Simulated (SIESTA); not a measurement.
# Energy of BN along an even scaling of the cell

System: BN (Pnma, 8 atoms in the cell).
Method: Kohn-Sham DFT of a periodic cell, PBEsol, PseudoDojo 0.4 standard, converted to PSML, no spin polarisation (SIESTA 5.4.2).

The 5 runs differ only in the geometry, by an even scaling of the cell at fixed fractional positions. The structure derives from a Materials Project entry.

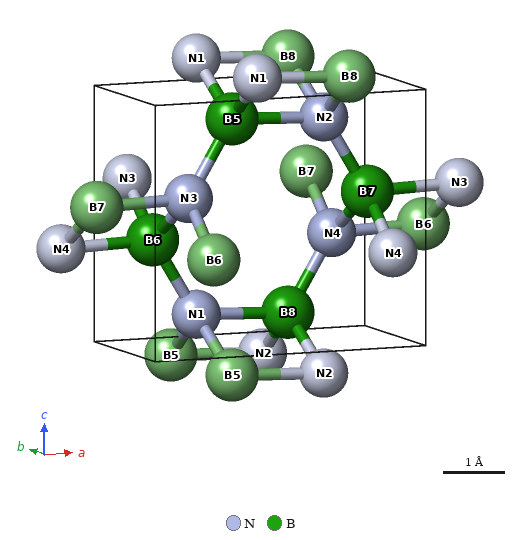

Figure 1. The structure of run 3 (ball-and-stick view of the cell of the calculation, seen slightly off an axis; neighbours outside the cell are drawn fainter; atoms are numbered from 1 in the order of the input). An atom can appear more than once, as a periodic image.

## Input of run 3
```
SystemName                      BN
SystemLabel                     BN
NumberOfSpecies                 2
NumberOfAtoms                   8
%block ChemicalSpeciesLabel
  1   7 N
  2   5 B
%endblock ChemicalSpeciesLabel

LatticeConstant                 1.0 Ang
%block LatticeVectors
     4.8473357380     0.0000000000     0.0000000000
     0.0000000000     2.5740711001     0.0000000000
     0.0000000000     0.0000000000     4.2632424341
%endblock LatticeVectors
AtomicCoordinatesFormat         Fractional
%block AtomicCoordinatesAndAtomicSpecies
     0.3211300000     0.7500000000     0.1064860000  1  N
     0.6788700000     0.2500000000     0.8935140000  1  N
     0.1788700000     0.2500000000     0.6064860000  1  N
     0.8211300000     0.7500000000     0.3935140000  1  N
     0.3404130000     0.2500000000     0.9070960000  2  B
     0.1595870000     0.7500000000     0.4070960000  2  B
     0.8404130000     0.2500000000     0.5929040000  2  B
     0.6595870000     0.7500000000     0.0929040000  2  B
%endblock AtomicCoordinatesAndAtomicSpecies

%block kgrid.MonkhorstPack
    4   0   0  0.0
    0   8   0  0.0
    0   0   4  0.0
%endblock kgrid.MonkhorstPack
XC.Functional                   GGA
XC.Authors                      PBEsol
PAO.BasisSize                   DZP
PAO.EnergyShift                 0.003 Ry
Mesh.Cutoff                     800 Ry
OccupationFunction              FD
ElectronicTemperature           0.05 eV
MaxSCFIterations                120
SCF.MustConverge                false
SCF.Mixer.Method                Pulay
SCF.Mixer.Weight                0.25
SCF.Mixer.History               8
SCF.DM.Tolerance                5.0e-05
SCF.H.Tolerance                 1.0e-03 eV
WriteForces                     true
Charge.Mulliken                 end
```

Command:
```bash
siesta BN.fdf > BN.out 2>&1
```

Run 4 differs from it as follows:
```diff
-     4.8473357380     0.0000000000     0.0000000000
-     0.0000000000     2.5740711001     0.0000000000
-     0.0000000000     0.0000000000     4.2632424341
+     4.8800890000     0.0000000000     0.0000000000
+     0.0000000000     2.5914640000     0.0000000000
+     0.0000000000     0.0000000000     4.2920490000
```

## Results, with one run withheld

```tsv
run	volume per atom (Å³)	free energy per atom, from the lowest run given (meV)	pressure (GPa)	gap on the mesh (eV)
1	6.378	22.49	21.40	5.97
2	6.514	7.90	13.18	5.90
3	6.649	0.00	5.58	5.84
4	6.785	?	?	?
5	6.921	2.03	−7.51	5.71
```

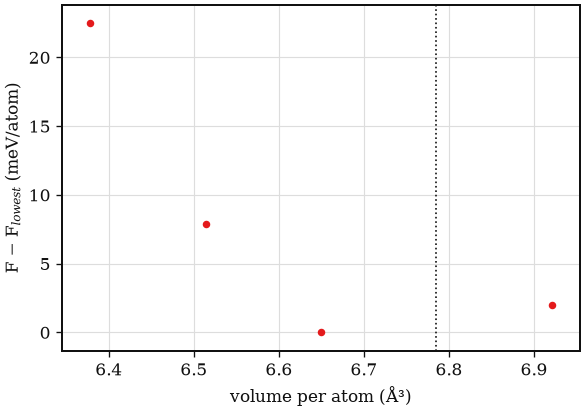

Figure 2. Free energy per atom of the runs given; the dotted line marks run 4.

What should run 4 give?

A quadratic polynomial in V^(−2/3) (the Birch–Murnaghan form), fitted to the 4 runs given, misses them by at most 0.04 meV per atom. With x = V^(−2/3) − 0.28391 Å⁻², it reads F = 1.6251 + 1670.1 x + 2.0059e+05 x² (meV per atom). At run 4 it gives −1.74 meV per atom, and the run itself gives −1.75. The slope of the fit gives a pressure −dF/dV of −1.28 GPa there, and the run prints −1.31 GPa. The fit has its minimum at 6.759 Å³ per atom, where V d²F/dV² gives 331 GPa. Cell shape and fractional positions are held, so this is the stiffness under even scaling; the relaxed bulk modulus wasn't computed. The gap on the mesh goes, without turning, from 5.97 eV in run 1 to 5.71 eV in run 5; run 4 has 5.77 eV. These are gaps of this functional on this mesh, which can miss the band edges; they aren't the measured gap.

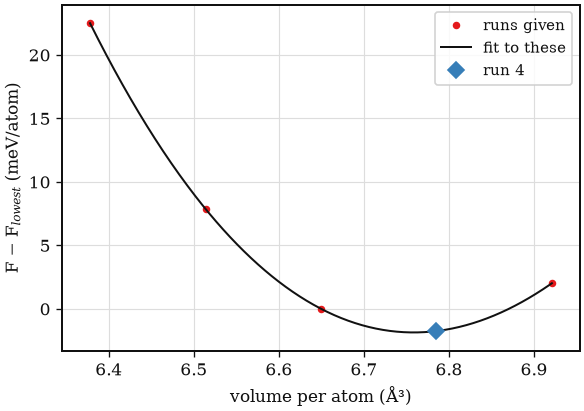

Figure 3. The fit and the withheld run.

## Some lines of the output (run 4)
```
[...]
outcell: Cell volume (Ang**3)        :     54.2797
stepf: Fermi-Dirac step function
siesta: Etot    =     -1449.318360
siesta: FreeEng =     -1449.318360
        iscf     Eharris(eV)        E_KS(eV)     FreeEng(eV)     dDmax    Ef(eV) dHmax(eV)
siesta: E_KS(eV) =            -1452.6319
siesta: E_KS - E_eggbox =     -1452.6319
siesta: Etot    =     -1452.631890
siesta: FreeEng =     -1452.631890
siesta:         Fermi =      -4.481644
siesta: Cell volume =         54.279719 Ang**3
    Orbital volume contribution        =           5.503537 eV
```

Notes: Points of doubt noted for this run: mulliken charges of long orbitals. With a small basis of atomic orbitals these values can differ much from converged plane-wave results.

Run times: 5 timed runs behind this (PBEsol single point; inputs of 8 atoms) needed 7.5 to 8.7 min of wall time each (median 8 min), on one thread of Intel Xeon Platinum 8175M (Skylake/Cascade Lake). The hosts were shared, so the times are rough.
